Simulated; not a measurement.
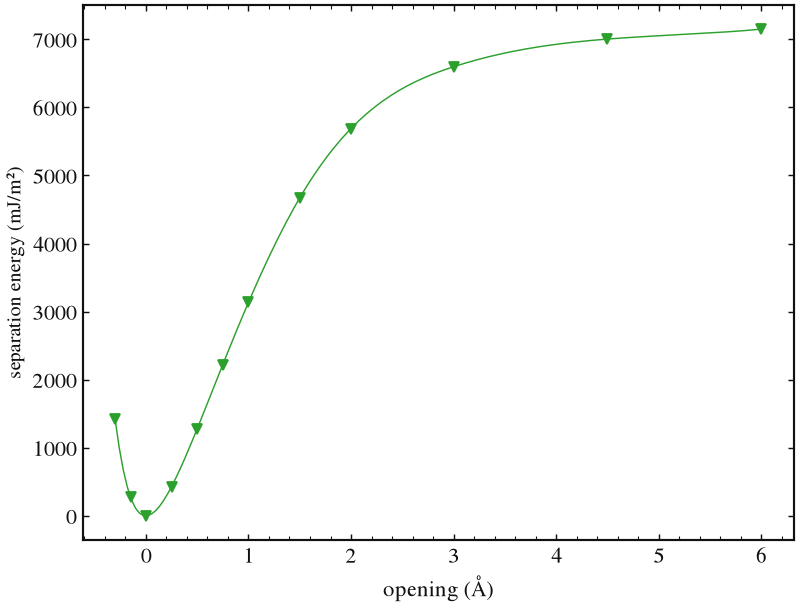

The plot gives the computed separation energy against opening.

Calculation: rigid opening of a crystal across a plane by lengthening cell vector c along the normal, one cut a cell, unrelaxed, by plane-wave density functional theory with PAW datasets, free energies less that of the undisturbed cell, pressure positive in compression; scalar-relativistic. Level: r2SCAN, no spin polarisation.

> For which of these solids was it computed?
A. Al₂O₃, R3m (No. 160), 9.0 Å³/atom
B. ZnS, F-43m (No. 216), 19.6 Å³/atom
C. Ga₂AsP, R3m (No. 160), 21.5 Å³/atom

A, Al₂O₃: separation energy from 0.0 mJ/m² to 7150.4 mJ/m². The others give: Ga₂AsP, separation energy from 0.0 mJ/m² to 3048.8 mJ/m²; ZnS, separation energy from 0.0 mJ/m² to 1877.7 mJ/m².

For Al₂O₃, limits of the calculation: gap closes along the scan on a mesh chosen for the insulator; odd k mesh can miss points on the zone edge.

For Ga₂AsP, limits of the calculation: gap closes along the scan on a mesh chosen for the insulator; reference crystal is not relaxed.

Run times: 36 of the runs behind this (r2SCAN single point; inputs of 12 to 15 atoms) needed 10 to 49 s of wall time each (median 22 s), on 2 threads of AMD EPYC 9R45 (Zen 5) or Intel Xeon Platinum 8259CL (Skylake/Cascade Lake). The hosts were shared, and the program was a development build.
